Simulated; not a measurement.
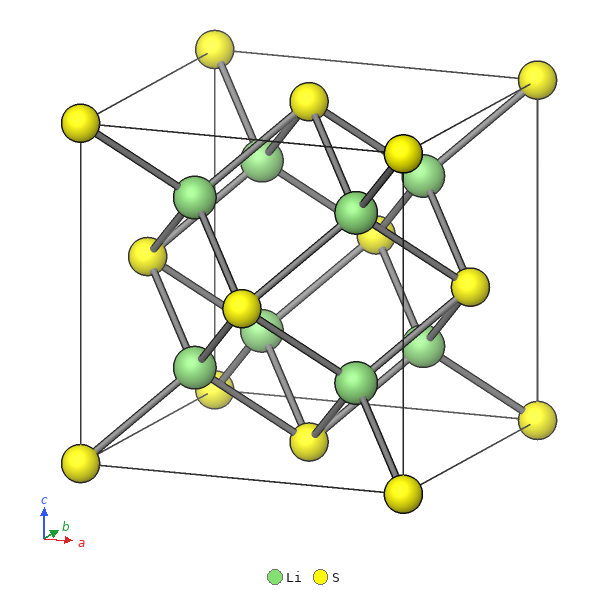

Drawn in the ball-and-stick manner and seen slightly off an axis. The parallelepiped is the conventional unit cell. Cell: a = 5.79 Å, b = 5.79 Å, c = 5.79 Å, α = 90.00°, β = 90.00°, γ = 90.00°.

Where the cell comes from: a structure as deposited in the Crystallography Open Database, scaled to 104.5 % of the listed volume. No relaxation was applied. It went into a calculation with the program.

Q: What structure is drawn here?

A: The material is Li$_{2}$S. Space group: Fm-3m (No. 225). Lattice: face-centred cubic. The arrangement is known as antifluorite. There are 12 atoms in the cell: 8 Li, 4 S. About every Li there are four S in a tetrahedral arrangement at about 2.5 Å. S is coordinated by eight Li in a cubic arrangement at about 2.5 Å. The bonds build a three-dimensional framework.

Computational set-up: unnamed code, DFT, PAW plane waves, r2SCAN, a kinetic-energy cutoff of 500 eV, k-points about 0.23 Å⁻¹ apart, Fermi-Dirac smearing of 0.1 eV, no spin polarisation.

Q: Classify it as metallic or gapped, with the value.

A: An insulator at this level, with a gap of 3.90 eV on the k-mesh.

Q: Give the Bader charge of each element.

A: Li +0.88 e; S -1.77 e.

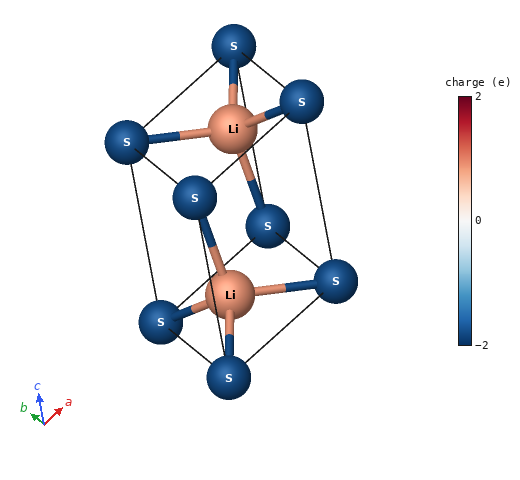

The atoms coloured by those charges. The run's cell of 3 atoms is drawn, so axes and origin can differ from the first picture.

Q: Does this geometry sit at a stationary point of the energy?

A: No. All forces vanish to within 0.01 eV/Å. The pressure is -2.0 GPa, so the cell would contract.

The run behind this (3 atoms in its input) took 23 s on one thread (processor not recorded). The program was a development build.
